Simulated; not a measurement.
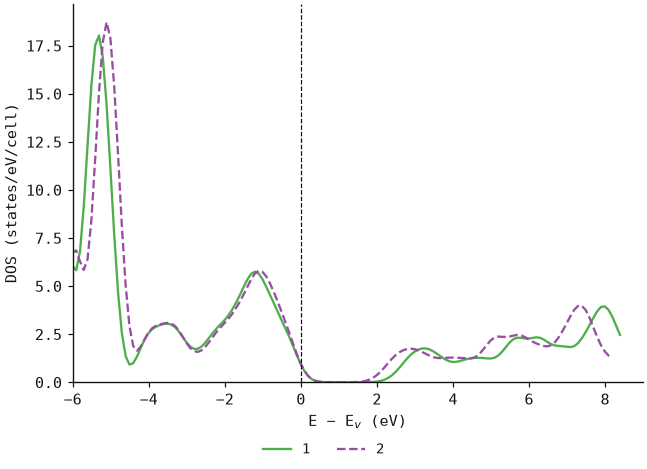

Total densities of states of HgBr, space group I4/mmm, 4 atoms in the primitive cell (a = 4.660 Å, c = 11.120 Å (tetragonal axes)), by two methods on the same cell. The DOS curves are built from the levels of the k mesh with Gaussians 0.55 eV wide, which also blur the band edges; ripples of that width can come from the mesh. Each is counted from its own valence-band top.

Which curve is which? The methods: PBEsol, r2SCAN.

Answer. 1 is r2SCAN; 2 is PBEsol. r2SCAN gives a gap of 2.26 eV and PBEsol gives a gap of 1.85 eV.

Settings. r2SCAN: all-electron LAPW, no spin polarisation, no spin-orbit coupling, 8×8×8 k mesh, Fermi-Dirac smearing of 0.05 eV. PBEsol: all-electron LAPW, no spin polarisation, no spin-orbit coupling, 8×8×8 k mesh, Fermi-Dirac smearing of 0.05 eV.

Gaps are the smallest over all k points computed. Spin-orbit coupling is left out, which matters for Hg and Br. LDA, GGA and most meta-GGA functionals understate gaps. PBEsol: the mesh misses the band edges, which the band path finds closer together.

Wall times with 4 atoms in the input: PBEsol band structure, 1.7 min; r2SCAN band structure, 2 min. They ran on 2 threads of Arm Neoverse V1. This isn't a like-for-like benchmark. The hosts were shared, and the program was a development build.
